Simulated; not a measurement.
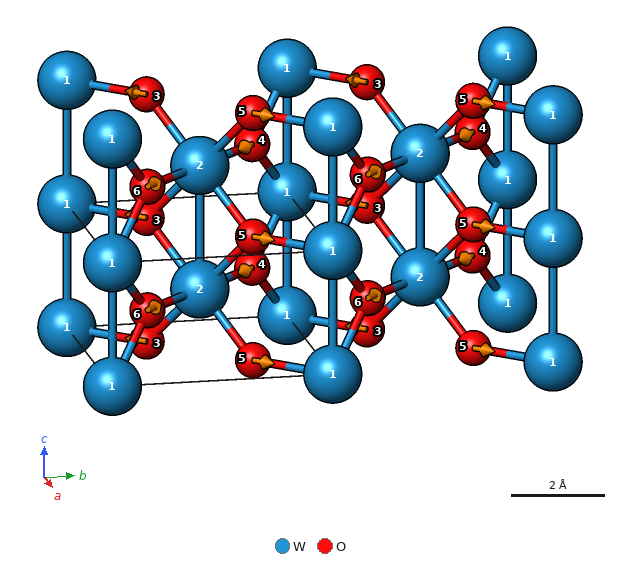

A relaxation of crystalline WO2 (set up in P4_2/mnm). The starting structure is drawn; orange arrows show the displacements, magnified 5 times.

The picture is a ball-and-stick view of the cell of the calculation, repeated 1 × 2 × 2 with one cell outlined, seen slightly off an axis.

Case: the database's cell, atoms relaxed.

The calculation used an electronic-structure code, DFT PBE, scalar-relativistic, plane waves, PAW.

Input
```yaml
crystal:
  lattice:
    - [4.86, 0.0, 0.0]
    - [0.0, 4.86, 0.0]
    - [0.0, 0.0, 2.77]
  atoms:
    - { symbol: W, position: [0.0, 0.0, 0.0] }
    - { symbol: W, position: [0.5, 0.5, 0.5] }
    - { symbol: O, position: [0.3, 0.3, 0.0] }
    - { symbol: O, position: [0.2, 0.8, 0.5] }
    - { symbol: O, position: [0.7, 0.7, 0.0] }
    - { symbol: O, position: [0.8, 0.2, 0.5] }
basis:
  ecutwfc: 420
kpoints:
  mp_grid: { grid: [8, 8, 12] }
hamiltonian:
  xc: pbe
scf:
  occupations: { method: gaussian, width: 0.1 }
output:
  forces: true
  stress: true
  eigenvalues: true
relax:
  adjacent_minimum: "off"
  f_tol: 0.01
  max_steps: 40
```

Question: What did the optimiser do to the structure, and how much energy did it gain?

Answer: The largest moves, 0.12 Å, are those of O3, O4, O5 and O6. O5 goes along [1 1 0]. W stays in place. The lattice vectors keep their values. Some distances before and after: W1–O3 2.062 → 1.944 Å, W1–O4 1.951 → 2.036 Å. Bond angles that change, for instance: W2–O3–W2 90.4° → 85.7°, W1–O3–W2 134.8° → 137.1°. The space group stays P4_2/mnm (No. 136). After 3 accepted moves (4 points after the start) the energy has fallen by 0.863 eV per cell of the calculation. The largest force component goes from 2.6 to 0.00056 eV/Å. 1 step only repeated the SCF at the same geometry.

Cost: the PBE relaxation behind this (6 atoms in its input) took 50 s (wall time) on one thread (processor not recorded). The program was a development build.
